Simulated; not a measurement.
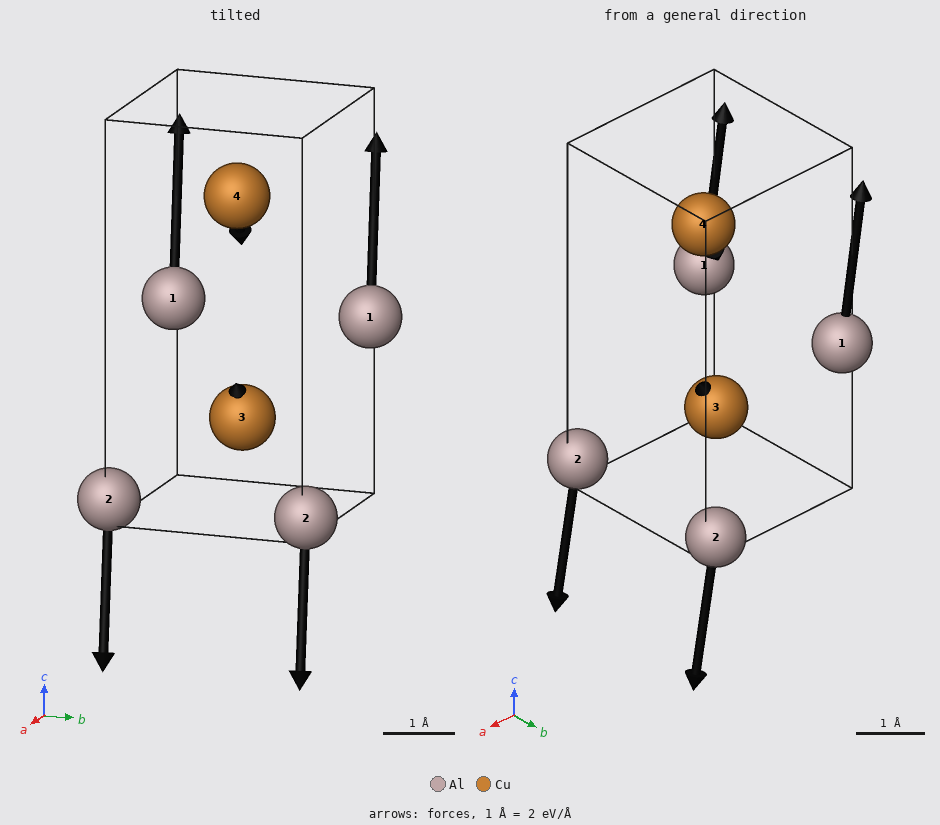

Drawn in the spheres-only manner and seen slightly off an axis and from a general direction. The lines enclose the simulation cell; boundary atoms appear with their images. The arrows are the computed forces on the atoms.

System: AlCu. Computational set-up: DFT PBE, scalar-relativistic, plane waves, PAW, an energy cutoff of 420 eV, Brillouin-zone sampling on a 12×12×6 mesh, Gaussian smearing of 0.15 eV, no spin polarisation.

Judging by the arrows, is the geometry relaxed?

No. The atoms still feel forces of up to about 4.4 eV/Å, far above a usual threshold of 0.01 to 0.03 eV/Å.

The structure was taken from a structure listed in the Materials Project. The cell was then strained or its atoms displaced on purpose. It went into a calculation with the program.

The PBE single point behind this (4 atoms in its input) took 65 s (wall time) on one thread of Intel Xeon Platinum 8259CL (Skylake/Cascade Lake), with a peak memory of 0.75 GiB. The host was shared, and the program was a development build.
